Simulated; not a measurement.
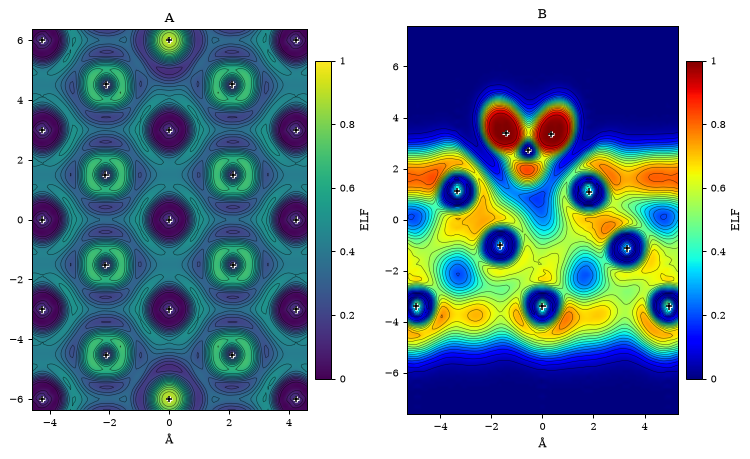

The ELF of 2 systems, each on a plane through atoms (crosses mark nuclei in the plane).

These are results of DFT PBE, scalar-relativistic, plane waves, PAW, not measurements.

System 1: MnAl₁₅Ru₁₆ (cell with a defect), the (101̄) plane of the calculation cell. Spin-polarised.

```xyz
32
Lattice="6.0084 0.0000 -6.0084 6.0084 -6.0084 0.0000 0.0000 -6.0084 -6.0084" Properties=species:S:1:pos:R:3 pbc="T T T"
Mn    0.0000    0.0000    0.0000
Al    0.0000   -3.0042   -3.0042
Al    3.0042   -3.0042   -3.0042
Al    3.0042   -3.0042    0.0000
Al    3.0042    0.0000   -3.0042
Al    3.0031   -6.0084   -6.0084
Al    3.0042   -6.0084   -3.0042
Al    3.0042   -3.0042   -6.0084
Al    6.0084   -6.0084   -3.0031
Al    6.0084   -3.0031   -6.0084
Al    6.0084   -3.0042   -3.0042
Al    6.0084   -9.0136   -6.0084
Al    6.0084   -6.0084   -9.0136
Al    6.0084   -6.0084   -6.0084
Al    9.0136   -6.0084   -6.0084
Al    9.0125   -9.0125   -9.0125
Ru    1.4897   -1.4897   -1.4897
Ru    1.4897   -4.5186   -4.5186
Ru    4.5004   -4.5004   -4.5004
Ru    4.5186   -4.5186   -1.4897
Ru    4.5186   -1.4897   -4.5186
Ru    4.5004   -7.5163   -7.5163
Ru    4.5004   -7.5163   -4.5004
Ru    4.5004   -4.5004   -7.5163
Ru    7.5163   -7.5163   -4.5004
Ru    7.5163   -4.5004   -7.5163
Ru    7.5163   -4.5004   -4.5004
Ru    7.4981  -10.5270   -7.4981
Ru    7.4981   -7.4981  -10.5270
Ru    7.5163   -7.5163   -7.5163
Ru   10.5270   -7.4981   -7.4981
Ru   10.5270  -10.5270  -10.5270
```

System 2: Al₁₂H₂C (slab), the (110) plane of the calculation cell, a cut from vacuum to vacuum. 

```
Al C H
1.0
     5.71430    0.00000    0.00000
    -2.85715    4.94873    0.00000
     0.00000    0.00000   24.27523
Al C H
12 1 2
Direct
  0.33333 0.16667 0.35015
  0.33333 0.66667 0.35015
  0.83333 0.16667 0.35015
  0.83333 0.66667 0.35015
  0.66072 0.33346 0.44603
  0.66775 0.83177 0.44378
  0.16446 0.33505 0.44861
  0.16562 0.83826 0.44604
  0.99416 0.50422 0.53652
  0.99754 0.98552 0.54710
  0.51297 0.50072 0.54707
  0.51740 0.98109 0.53547
  0.27527 0.22322 0.60261
  0.36755 0.13035 0.62790
  0.18692 0.31201 0.63036
```

**Match each panel to its system.**

Panel A is system 1, MnAl₁₅Ru₁₆: the plane holds Mn, Al and Ru. Mn–Ru (2.58 Å): the ELF is about 0.35 at the midpoint. Panel B is system 2, Al₁₂H₂C: the plane holds Al, C and H. C–H (1.10 Å): the ELF climbs to about 1 towards the hydrogen, as it does in any bond to H: an ordinary covalent bond to hydrogen.

Timing: of two timed runs behind this (PBE relaxation; inputs of 15 to 32 atoms), the shorter took 87 s of wall time and the longer 2.5 min, on 4 threads of Intel Xeon 6975P-C (Granite Rapids) or Intel Xeon Platinum 8488C (Sapphire Rapids). Launch command: `dft run input.yaml --threads 4 --pin off --max-ram 10240MiB --backend cpu --events-out ev --progress --plain --runs-dir out`. The hosts were shared, so the times are rough. The program was a development build.
